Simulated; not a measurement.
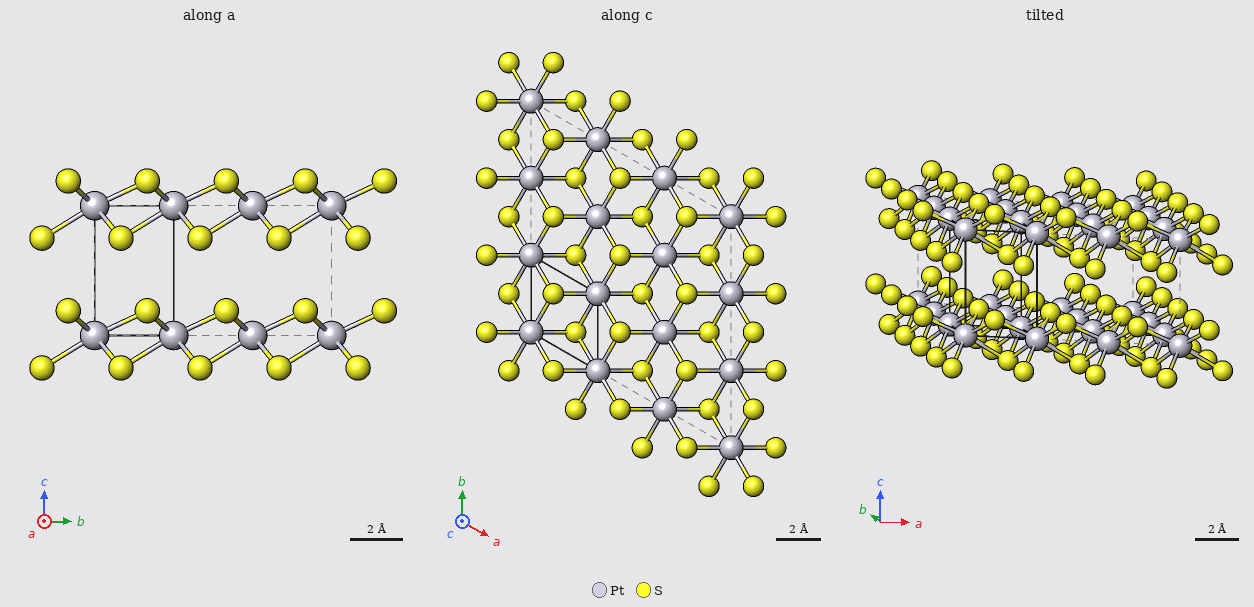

Ball-and-stick representation of a periodic structure, projected along the a axis, along the c axis and slightly off an axis. Shown are 3×3×1 repeats of the conventional unit cell, one of them outlined in solid lines. A few atoms beyond the faces are included. Cell: a = 3.543 Å, b = 3.543 Å, c = 5.039 Å, α = 90.00°, β = 90.00°, γ = 120.00°.

What structure is drawn here?

- Chemical formula PtS$_{2}$.
- The symmetry is that of P3m1 (No. 156), on a primitive hexagonal lattice.
- Atoms per cell: 3 (1 Pt, 2 S).
- The Pt atoms are each bonded to six S in a distorted octahedral arrangement at about 2.3 to 2.4 Å. S bonds to three Pt in a trigonal pyramidal arrangement at about 2.3 to 2.4 Å.
- The contacts within bonding distance build PtS2 layers parallel to (001).

Starting structure: a structure as deposited in the Crystallography Open Database. The cell was then strained or its atoms displaced on purpose. The program was used for an electronic-structure calculation on it.

At this level of theory the run's own cell isn't at rest (compressed, at 16 GPa and forces up to 3.5 eV/Å), so its distances can differ from those at equilibrium, the more so the softer the solid.

Timing: the PBE single point behind this (3 atoms in its input) took 12 s of wall time on one thread of AMD EPYC 7R43 (Zen 3), with a peak memory of 0.47 GiB. The command was `dft run input.yaml --threads 1 --pin off --max-ram 2560MiB --backend cpu --events-out ev --progress --plain --runs-dir out`. The host was shared with other jobs. The program was a development build.
